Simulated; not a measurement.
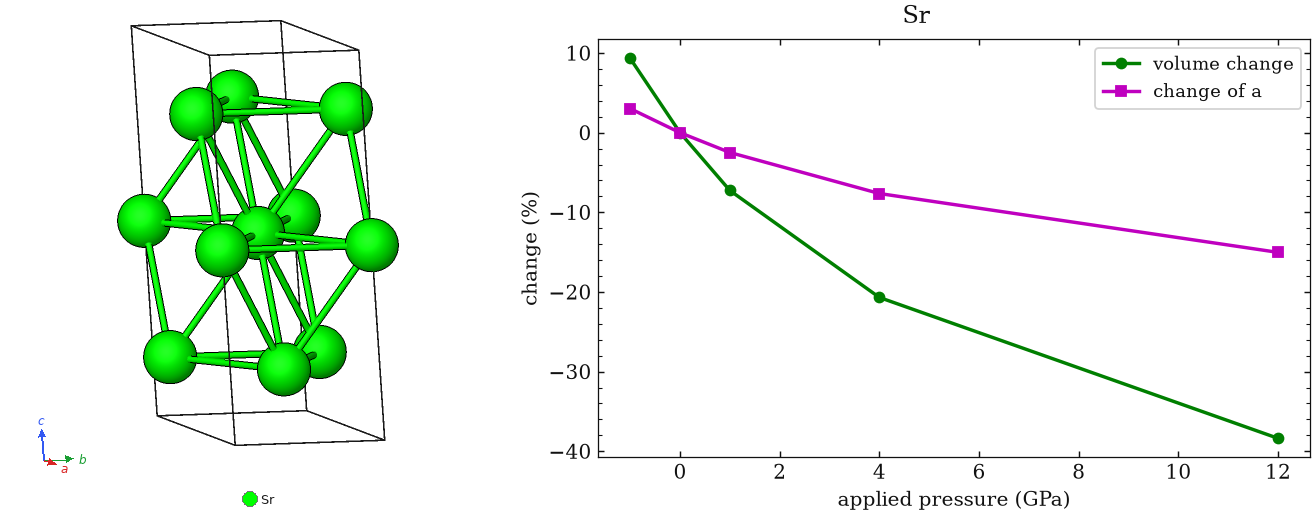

Caption: Volume change and change of a against applied pressure for Sr, space group C2/m (No. 12). The conventional cell is drawn beside the plot.

The change of b equals the change of a.

The volume change falls from 9.32 % at applied pressure −1 GPa to −38.38 % at 12 GPa. The change of a falls from 3.02 % at applied pressure −1 GPa to −15.03 % at 12 GPa. The solid is metallic at every point.

Method: volume, enthalpy and cell of a crystal along a series of hydrostatic pressures at zero temperature, keeping its symmetry; changes are against the given cell; the k mesh follows the cell and the gap; plane waves with PAW datasets, Γ-centred k mesh. Level: PBEsol, no spin polarisation.

wave cutoff 420 eV; occupations Gaussian; k mesh at zero pressure 12×12×4; smearing width at zero pressure 0.1 eV.

Cell as given: a = 4.193 Å, b = 4.193 Å, c = 10.561 Å, α = 101.39°, β = 101.39°, γ = 60.03°; 3 atoms.

Time and hardware: 5 timed runs behind this (inputs of 3 atoms) took 52 s to 2.2 min of wall time each (median 95 s), on 1 to 2 threads (processor not recorded). Of these: PBEsol cell relaxation, 52 s on 2 threads. The program was a development build.
